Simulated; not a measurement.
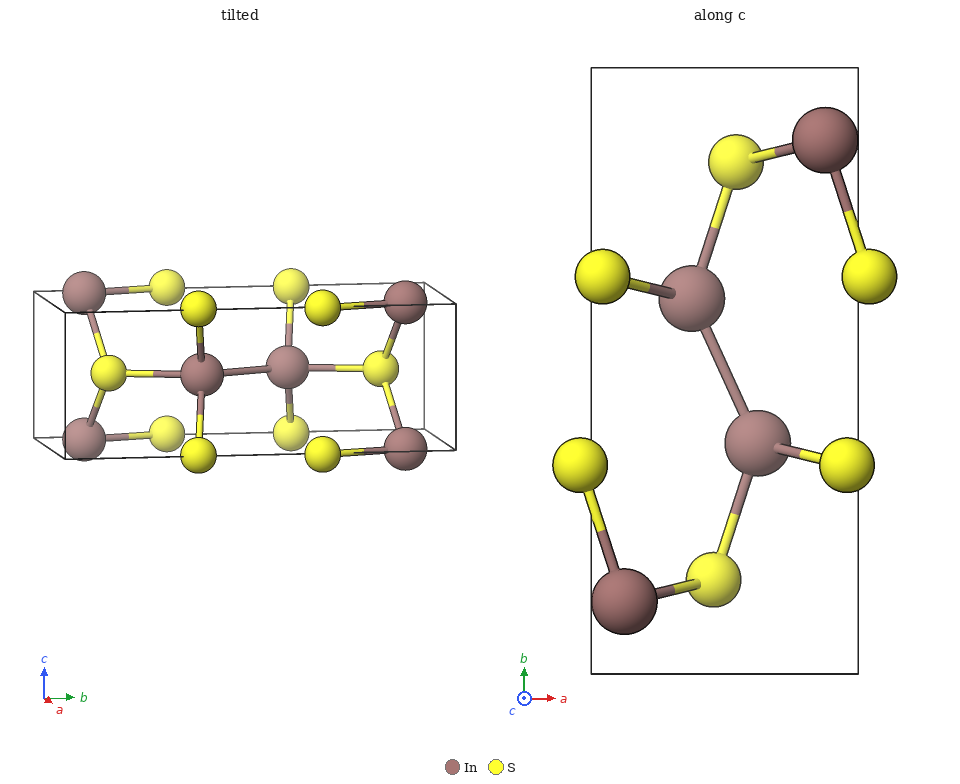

View slightly off an axis and along the c axis, drawn as a ball-and-stick model. Lines trace the edges of the conventional unit cell.

Sticks mark In–In up to 3.01 Å, In–S up to 3.18 Å (cut-off distances).

**Work out the formula from the picture.**

InS. The cell holds 4 In, 4 S, counting shared atoms by their share.

**What are the crystal system and the lattice centring?**

Primitive orthorhombic.

**State the space group and its number.**

Pnnm (No. 58), with In on 4g and S on 4g.

**Describe the coordination of S.**

Three In in a trigonal pyramidal arrangement.

**Describe the environment of the In atoms.**

Each In has three S and one In.

**Describe the connectivity.**

The bonds build a three-dimensional framework.

Provenance: a structure as deposited in the Crystallography Open Database. Earlier steps of the study may have refined or changed the cell and positions. It was run through an electronic-structure code as a DFT input.

The LDA single point behind this (8 atoms in its input) took 8.8 s on 4 threads of Intel Xeon Platinum 8488C (Sapphire Rapids), with a peak memory of 0.71 GiB. The host was shared, so the time is rough. The program was a development build.
